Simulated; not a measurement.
# Calculations on TiAu

Part 1: One mode

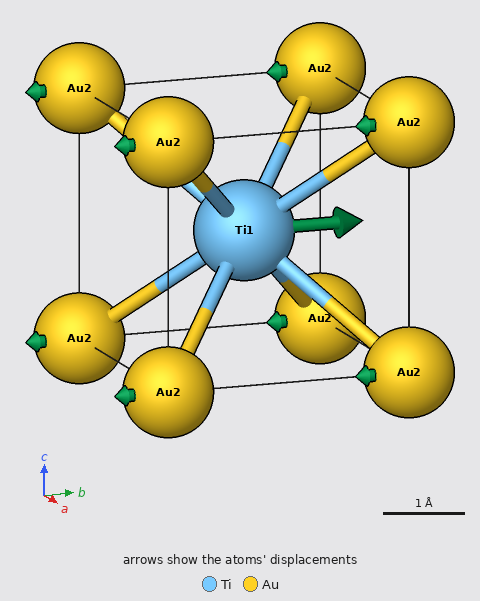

One vibrational mode of solid TiAu at the zone centre. The green arrows are the displacements of the atoms (eigenvector over the root of the mass), of arbitrary overall length and sign. A ball-and-stick model of the cell of the calculation, seen slightly off an axis.

These are results of DFT LDA, scalar-relativistic, plane waves, PAW, not measurements. Set-up: plane-wave cutoff 420 eV; k-point mesh 14 × 14 × 14; occupations fermi dirac; smearing width 0.15 eV; no spin polarisation.

The frequencies depend somewhat on the k-mesh and the smearing.

Q: Describe the mode and give its frequency.

A: This is the T₁u mode (triply degenerate; one member of the set is drawn) at 148 cm⁻¹, the only optical level, infrared-active by symmetry. The Ti sublattice moves against the Au sublattice, along b; the kinetic energy is shared as Ti 80 %, Au 20 %. In this calculation the crystal has no gap, so free carriers would screen its infrared response.

Part 2: One mode

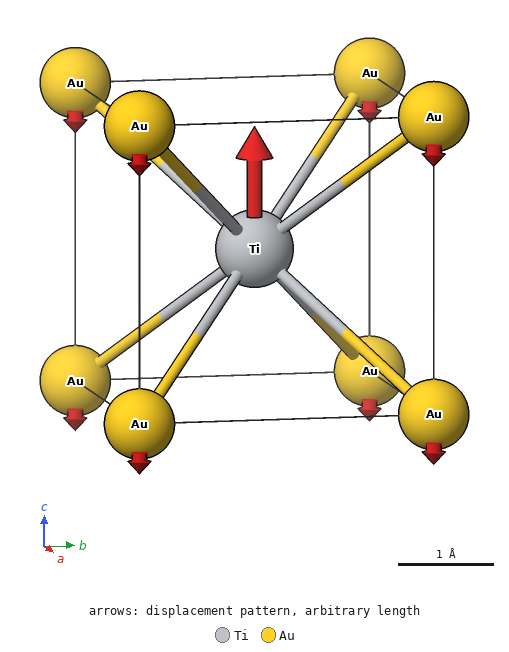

One vibrational mode of crystalline TiAu at 0.98 times its rest volume at the zone centre. The red arrows are the displacements of the atoms (eigenvector over the root of the mass), of arbitrary overall length and sign. A ball-and-stick model of the cell of the calculation, seen slightly off an axis.

Theory: DFT LDA, scalar-relativistic, plane waves, PAW.

Input
```yaml
crystal:
  lattice:
    - [3.1701791748, 0.0, 0.0]
    - [0.0, 3.1701791748, 0.0]
    - [0.0, 0.0, 3.1701791748]
  atoms:
    - { symbol: Ti, position: [0.5, 0.5, 0.5] }
    - { symbol: Au, position: [0.0, 0.0, 0.0] }
basis:
  ecutwfc: 420
kpoints:
  mp_grid: { grid: [14, 14, 14] }
hamiltonian:
  xc: lda
scf:
  occupations: { method: fermi_dirac, width: 0.15 }
output:
  eigenvalues: true
phonons:
  method: dfpt
  eigenvectors: true
```

Command:
```bash
dft run input.yaml --threads 1 --pin off --max-ram 3072MiB --backend cpu --events-out ev --progress --plain --runs-dir out
```

The frequencies depend somewhat on the k-mesh and the smearing.

**Give the symmetry, activity and frequency of this mode.**

This is the T₁u mode (triply degenerate; one member of the set is drawn) at 19.6 meV, the only optical level, infrared-active by symmetry. The Ti sublattice moves against the Au sublattice, along c; the kinetic energy is shared as Ti 80 %, Au 20 %. In this calculation the crystal has no gap, so free carriers would screen its infrared response.

Part 3: Softest mode

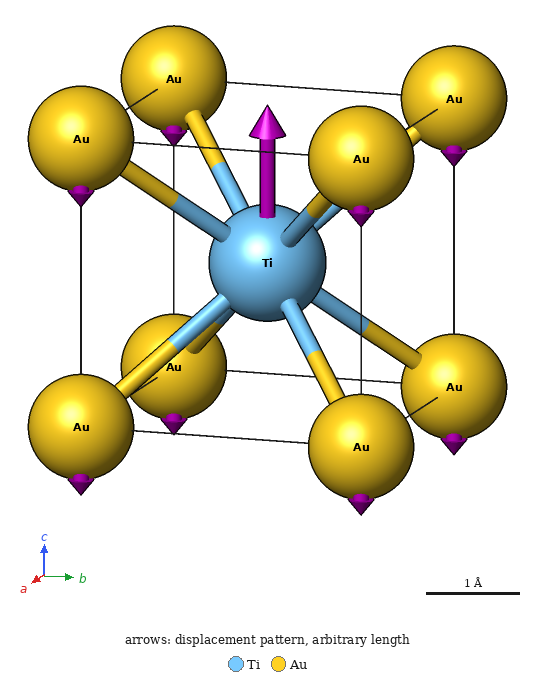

The lowest optical mode of crystalline TiAu relaxed at 3 GPa, space group Pm-3m (No. 221), at the zone centre. Displacements are drawn as purple arrows; their common scale and sign are arbitrary. Style: ball-and-stick. Shown: the cell of the calculation, slightly off an axis.

All numbers below come from an electronic-structure code, DFT LDA, scalar-relativistic, plane waves, PAW.

The input:
```yaml
crystal:
  lattice:
    - [3.1735990947, 0.0, 0.0]
    - [0.0, 3.1735990947, 0.0]
    - [0.0, 0.0, 3.1735990947]
  atoms:
    - { symbol: Ti, position: [0.5, 0.5, 0.5] }
    - { symbol: Au, position: [0.0, 0.0, 0.0] }
basis:
  ecutwfc: 420
kpoints:
  mp_grid: { grid: [14, 14, 14] }
hamiltonian:
  xc: lda
scf:
  occupations: { method: fermi_dirac, width: 0.15 }
output:
  eigenvalues: true
phonons:
  method: dfpt
  eigenvectors: true
```

Command:
```bash
dft run input.yaml --threads 1 --pin off --max-ram 3072MiB --backend cpu --events-out ev --progress --plain --runs-dir out
```

The frequencies depend somewhat on the k-mesh and the smearing.

Is the structure stable against all modes at this point?

Yes: this softest mode has a real frequency, and so have all others here. That speaks for this wave vector alone: the rest of the zone isn't judged here. This is the T₁u mode (triply degenerate; one member of the set is drawn) at 157 cm⁻¹, the only optical level, infrared-active by symmetry. The Ti sublattice moves against the Au sublattice, along c; the kinetic energy is shared as Ti 80 %, Au 20 %. In this calculation the crystal has no gap, so free carriers would screen its infrared response.

Part 4: Softest mode

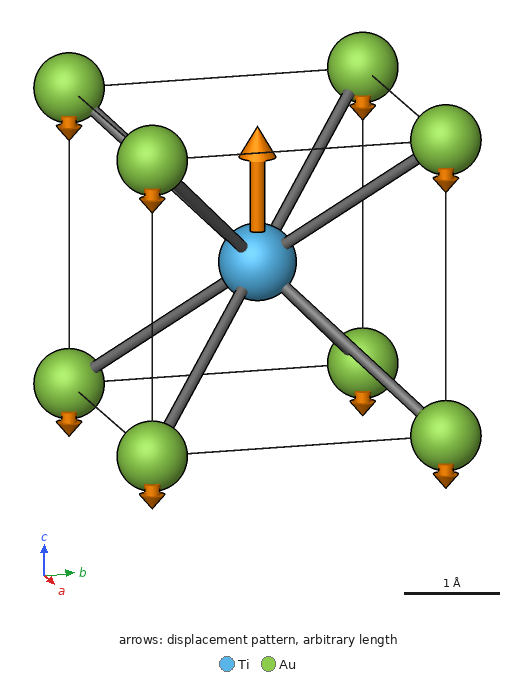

The lowest optical mode of crystalline TiAu at 1.02 times its rest volume, space group Pm-3m (No. 221), at the zone centre. The orange arrows are the displacements of the atoms (eigenvector over the root of the mass), of arbitrary overall length and sign. The picture is a ball-and-stick view of the cell of the calculation, seen slightly off an axis.

The calculation used DFT LDA, scalar-relativistic, plane waves, PAW.

The input:
```yaml
crystal:
  lattice:
    - [3.2127369937, 0.0, 0.0]
    - [0.0, 3.2127369937, 0.0]
    - [0.0, 0.0, 3.2127369937]
  atoms:
    - { symbol: Ti, position: [0.5, 0.5, 0.5] }
    - { symbol: Au, position: [0.0, 0.0, 0.0] }
basis:
  ecutwfc: 420
kpoints:
  mp_grid: { grid: [14, 14, 14] }
hamiltonian:
  xc: lda
scf:
  occupations: { method: fermi_dirac, width: 0.15 }
output:
  eigenvalues: true
phonons:
  method: dfpt
  eigenvectors: true
```

Command:
```bash
dft run input.yaml --threads 1 --pin off --max-ram 3072MiB --backend cpu --events-out ev --progress --plain --runs-dir out
```

The frequencies depend somewhat on the k-mesh and the smearing.

### Is the structure stable against all modes at this point?

Yes: this softest mode has a real frequency, and so have all others here. That speaks for this wave vector alone: the rest of the zone isn't judged here. This is the T₁u mode (triply degenerate; one member of the set is drawn) at 138 cm⁻¹, the only optical level, infrared-active by symmetry. The Ti sublattice moves against the Au sublattice, along c; the kinetic energy is shared as Ti 80 %, Au 20 %. In this calculation the crystal has no gap, so free carriers would screen its infrared response.

Cost: 4 timed runs behind this (LDA phonon) needed 31 to 33 s of wall time each, on one thread of Intel Xeon Platinum 8375C (Ice Lake). The hosts were shared with other jobs. The program was a development build.
